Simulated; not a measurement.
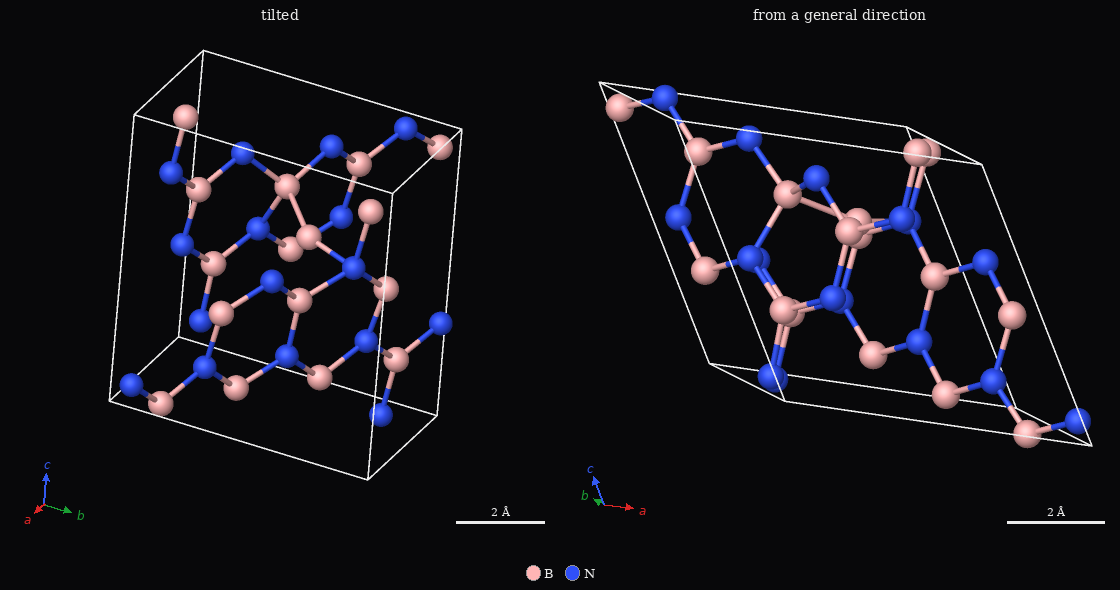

Shown here is a ball-and-stick view of the crystal, taken slightly off an axis and from a general direction. The wireframe shows the supercell. The host is BN, in a cell of 24 sites, and the cell is neutral.

Question: How does this supercell depart from the perfect host?

Answer: An interstitial boron atom. It is bonded to one B and one N in a bent arrangement (about 1.7 Å to B, 1.5 Å to N).

The numbers come from DFT PBE+D3(BJ), scalar-relativistic, plane waves, PAW, using an energy cutoff of 420 eV, 2×2×2 k-mesh, Gaussian smearing of 0.01 eV, collinear spins.

Question: Is the defect spin-polarised?

Answer: Yes, 1.0 μB in the cell.

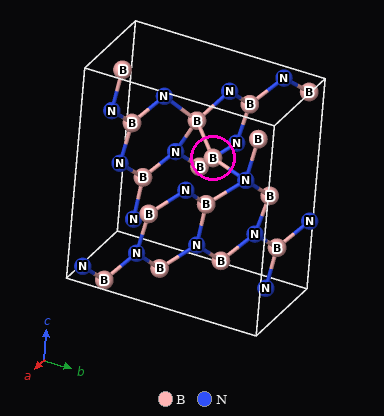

The same cell with a ring at the defect's site.

The atoms were relaxed in the host's cell with DFT PBE+D3(BJ), scalar-relativistic, plane waves, PAW.

The PBE+D3(BJ) relaxation behind this (25 atoms in its input) took 1.7 min of wall time on 4 threads of Arm Neoverse V2, with a peak memory of 0.66 GiB. The machine was shared, and the program was a development build.
